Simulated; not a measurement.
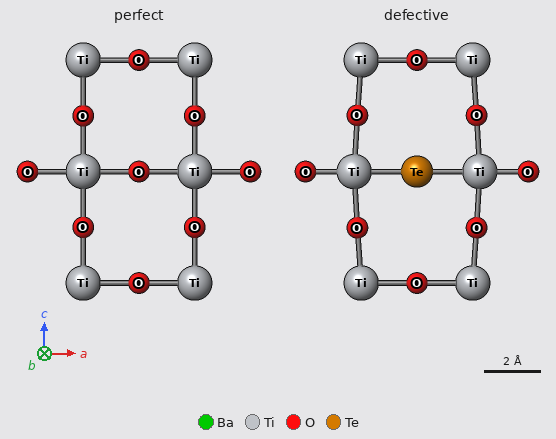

Left: perfect BaTiO3. Right: the same region with one point defect, after relaxing the atoms in a supercell of 20 sites. Style: ball-and-stick. Shown: the atoms within 4.6 Å of one point, in a slice 3.4 Å thick across the line of sight, along the b axis.

Theory: DFT, PBE, plane-wave PAW, default files, scalar-relativistic. Set-up: plane-wave cutoff 420 eV; k-point mesh 3 × 3 × 3; occupations fermi dirac; smearing width 0.01 eV; no spin polarisation. The axes drawn are those of the host's conventional cell.

Which defect is it?

Answer. An oxygen atom is replaced by tellurium.

The charge state of the cell is 0.

What does the relaxation do around it?

Answer. In the host the O atom has 2 Ti at 2.00 Å; the Te atom ends with 2 Ti at 2.26 Å. Of the host's atoms, a titanium atom moves furthest from its site, by 0.25 Å. Relaxing the atoms from the host's sites lowers the energy by 5.49 eV.

Limits of the set-up: the periodic images lie only 6.9 Å apart, so the values are limited by the cell's size.

The run behind this (20 atoms in its input) took 94 s (wall time) on one thread of Arm Neoverse V2, with a peak memory of 0.8 GiB. Command: `dft run input.yaml --threads 1 --pin off --max-ram 3072MiB --backend cpu --events-out ev --progress --plain --runs-dir out`. The machine was shared, and the program was a development build.
